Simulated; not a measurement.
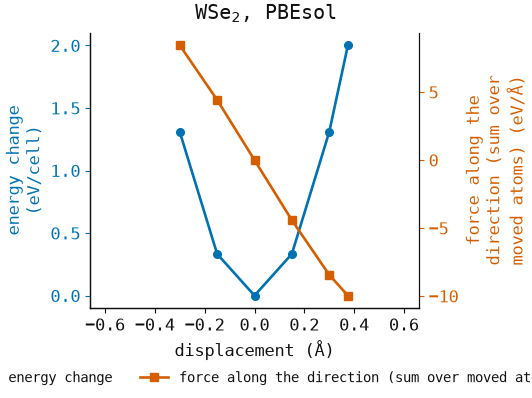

The figure shows the energy change and force along the direction (sum over moved atoms) against displacement for WSe₂, space group P-6m2 (No. 187).

Starting cell:
```xyz
3
Lattice="3.2703 0.0000 0.0000 -1.6351 2.8321 0.0000 0.0000 0.0000 16.6612" Properties=species:S:1:pos:R:3 pbc="T T T"
W     0.0000    0.0000    0.0000
Se    0.0000    1.8881    1.6728
Se    0.0000    1.8881   14.9884
```

Method: one atom of a crystal moved along a line, all else fixed, by plane-wave density functional theory with PAW datasets, free energies less that of the undisturbed cell; scalar-relativistic. Level: PBEsol, no spin polarisation.

wave cutoff 420 eV; k mesh 12×12×2; occupations Gaussian; smearing width 0.05 eV; k shift (0, 0, 0) (mesh steps); start relaxed; moved atom 1; direction (0, 0, 1) (Cartesian unit vector).

The points at displacement −0.45, −0.15, 0.3 and 0.6 follow from computed ones by symmetry.

The points at displacement −0.600 Å, −0.450 Å, 0.450 Å, 0.525 Å and 0.600 Å are left out of the plot. What values does the calculation give there?

| displacement (Å) | energy change (eV/cell) | force along the direction (sum over moved atoms) (eV/Å) |
| --- | --- | --- |
| −0.600 | 4.51 | 12.4 |
| −0.450 | 2.78 | 10.7 |
| 0.450 | 2.78 | −10.7 |
| 0.525 | 3.62 | −11.5 |
| 0.600 | 4.51 | −12.4 |

Caveats: gap closes along the scan on a mesh chosen for the insulator.

Timing: 7 of the runs behind this (PBEsol single point; inputs of 3 atoms) took 8.9 to 26 s of wall time each (median 24 s), on 1 to 2 threads of Arm Neoverse V2 or Intel Xeon at 2.5 GHz (Skylake/Cascade Lake). Launch command of the longest: `dft run input.yaml --threads 1 --pin off --max-ram 2560MiB --backend cpu --events-out ev --progress --plain --runs-dir out`. The hosts were shared with other jobs. The program was a development build.
